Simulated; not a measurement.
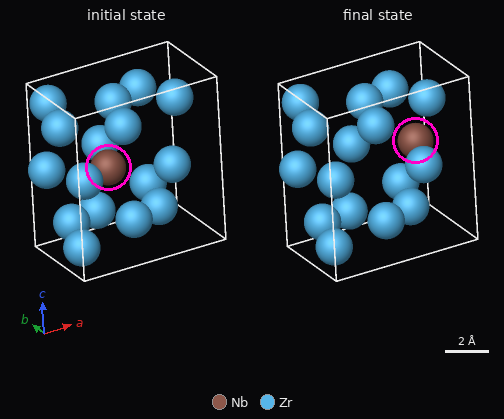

The two relaxed end points of a path for a defect cell of composition Zr$_{16}$Nb (17 atoms in the cell). Style: spheres-only. Shown: the simulation cell (origin moved), slightly off an axis. The moving atom is ringed, with any periodic copies.

These are results of an electronic-structure code, DFT PBE, scalar-relativistic, plane waves, PAW, not measurements.

Input file:
```yaml
crystal:
  lattice:
    - [4.8517212588, -2.8011425748, 5.165465592]
    - [0.0, 5.6022851496, 5.165465592]
    - [-4.8517212588, -2.8011425747, 5.165465592]
  atoms:
    - { symbol: Nb, position: [0.2943956369, 0.3098000352, 0.6431333686] }
    - { symbol: Zr, position: [0.9722052318, 0.6353637164, 0.6393261595] }
    - { symbol: Zr, position: [0.6337563423, 0.3121675432, 0.3145709953] }
    - { symbol: Zr, position: [0.9722052318, 0.3059928262, 0.9686970497] }
    - { symbol: Zr, position: [0.304293775, 0.6314723944, 0.3081981687] }
    - { symbol: Zr, position: [0.6337563423, 0.981237662, 0.6455008765] }
    - { symbol: Zr, position: [0.9694092885, 0.9723704592, 0.3057037926] }
    - { symbol: Zr, position: [0.6384986239, 0.6403648603, 0.9736981936] }
    - { symbol: Zr, position: [0.304293775, 0.9748648354, 0.9648057277] }
    - { symbol: Zr, position: [0.3698210797, 0.6849966134, 0.689050375] }
    - { symbol: Zr, position: [0.0336718419, 0.3533643597, 0.3634220809] }
    - { symbol: Zr, position: [0.3698210797, 0.3557170417, 0.0183299467] }
    - { symbol: Zr, position: [0.6930722849, 0.6985554862, 0.3628496487] }
    - { symbol: Zr, position: [0.0336718419, 0.0300887476, 0.6866976931] }
    - { symbol: Zr, position: [0.3633714097, 0.0325675644, 0.3659008977] }
    - { symbol: Zr, position: [0.0262394854, 0.6904484283, 0.0237817616] }
    - { symbol: Zr, position: [0.6930722849, 0.0295163153, 0.0318888196] }
basis:
  ecutwfc: 420
  xc_grid: 2
kpoints:
  mp_grid: { grid: [3, 3, 3], shift: [0.0, 0.0, 0.0] }
hamiltonian:
  xc: pbe
scf:
  occupations: { method: gaussian, width: 0.1 }
output:
  forces: true
neb:
  images: 5
  f_tol: 0.05
  max_iterations: 70
  order_check: false
  final_atoms:
    - { symbol: Nb, position: [0.7056042923, 0.3568667072, 0.6902000405] }
    - { symbol: Zr, position: [0.9663281672, 0.6365779028, 0.6466355198] }
    - { symbol: Zr, position: [0.6301789526, 0.3109496147, 0.3150033781] }
    - { symbol: Zr, position: [0.9663281672, 0.3133021865, 0.9699112362] }
    - { symbol: Zr, position: [0.3069277575, 0.6371503489, 0.3014445121] }
    - { symbol: Zr, position: [0.6301789526, 0.9816700447, 0.6442829481] }
    - { symbol: Zr, position: [0.9737605493, 0.9762181897, 0.3095515231] }
    - { symbol: Zr, position: [0.6366285854, 0.6340990708, 0.9674324041] }
    - { symbol: Zr, position: [0.3069277575, 0.9681111788, 0.9704836823] }
    - { symbol: Zr, position: [0.3662435771, 0.6854291157, 0.6878324555] }
    - { symbol: Zr, position: [0.0277948391, 0.3606738351, 0.3646362031] }
    - { symbol: Zr, position: [0.3662435771, 0.3544991221, 0.0187624491] }
    - { symbol: Zr, position: [0.6957061619, 0.6918019796, 0.3685275066] }
    - { symbol: Zr, position: [0.0277948391, 0.0313028698, 0.6940071685] }
    - { symbol: Zr, position: [0.3615013915, 0.0263018803, 0.3596352137] }
    - { symbol: Zr, position: [0.030590715, 0.6942962242, 0.0276295576] }
    - { symbol: Zr, position: [0.6957061619, 0.0351941733, 0.025135313] }
```

Launched with:
```bash
dft run input.yaml --threads 4 --pin off --max-ram 8192MiB --backend cpu --events-out ev --progress --plain --runs-dir out
```

Q: Predict the minimum-energy path and its barrier.

A: The barrier is about 0.86 eV in both directions, with image 3 at the top; the ends have the same energy. The Nb atom travels furthest, 3.31 Å from end to end, roughly along +a, on a straight line. At the highest image its nearest neighbour (Zr) is 2.83 Å away, against 3.11 Å at the start, and the surrounding atoms stand up to 0.16 Å off the mean of their end positions. The band converged in 4 iterations. The largest component of the band force went from 0.79 to 0.016 eV/Å. The climbing image converged on the top of the path. Its curvatures weren't checked.

Energies of the converged images:

```json
{"image": "0", "path (Å)": "0.00", "E (eV)": "0.000"}
{"image": "1", "path (Å)": "0.57", "E (eV)": "0.364"}
{"image": "2", "path (Å)": "1.14", "E (eV)": "0.803"}
{"image": "3", "path (Å)": "1.70", "E (eV)": "0.864"}
{"image": "4", "path (Å)": "2.27", "E (eV)": "0.803"}
{"image": "5", "path (Å)": "2.84", "E (eV)": "0.364"}
{"image": "6", "path (Å)": "3.41", "E (eV)": "0.000"}
```

The geometry at the top of the path:

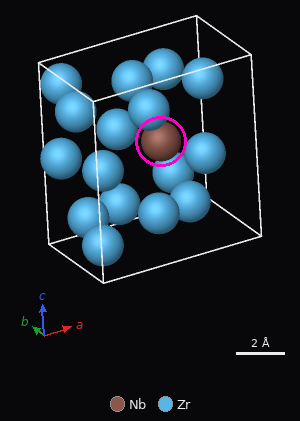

Limits of the set-up: the periodic images lie only 7.6 Å apart, so the values are limited by the cell's size.

The run took 13 min on 4 threads of Arm Neoverse V1, on a shared host, peak memory 3.7 GiB.
